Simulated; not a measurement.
Structure data:

```yaml
crystal:
  lattice:
    - [4.62538, 0.00000, 0.00000]
    - [0.00000, 4.62538, 0.00000]
    - [0.00000, 0.00000, 4.62538]
  atoms:
    - { symbol: Zr, position: [0.00000, 0.00000, 0.00000] }
    - { symbol: O, position: [0.50000, 0.00000, 0.00000] }
    - { symbol: Zr, position: [0.00000, 0.50000, 0.50000] }
    - { symbol: O, position: [0.50000, 0.50000, 0.50000] }
    - { symbol: Zr, position: [0.50000, 0.00000, 0.50000] }
    - { symbol: O, position: [0.00000, 0.00000, 0.50000] }
    - { symbol: Zr, position: [0.50000, 0.50000, 0.00000] }
    - { symbol: O, position: [0.00000, 0.50000, 0.00000] }
```

**Say what kind of structure these coordinates give.**

Its composition is ZrO. It takes space group Fm-3m (No. 225) on a face-centred cubic lattice. In terms of structure types, this is rock salt (NaCl type). Content of the cell: 4 Zr, 4 O (Z = 4). The neighbours of Zr are six O in an octahedral arrangement at 2.31 Å. The neighbours of O are six Zr in an octahedral arrangement at 2.31 Å. Some metal-metal contacts may not be counted. The bonds build a three-dimensional framework.

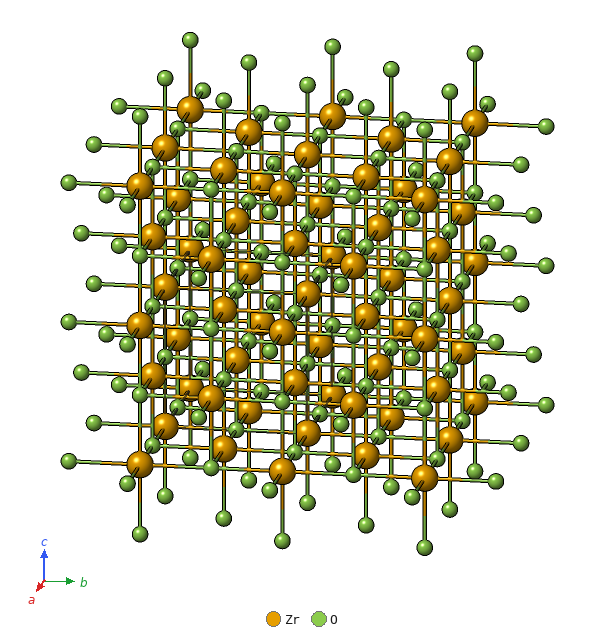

The crystal in a ball-and-stick representation, seen slightly off an axis. The structure is repeated 2×2×2 times; solid lines mark one conventional unit cell. Some neighbours outside the box are added. Colours: zirconium orange, oxygen green.

Starting structure: a structure listed in the Materials Project. Earlier steps of the study may have refined or changed the cell and positions. It was set up as input for a calculation with the program.

Time and hardware: the PBE single point with spin-orbit coupling behind this (2 atoms in its input) lasted 0.03 s of wall time on one thread (processor not recorded). Command: `dft run input.yaml --threads 1 --pin off --max-ram 1331MiB --backend cpu --events-out ev --progress --plain --runs-dir out`. The program was a development build.
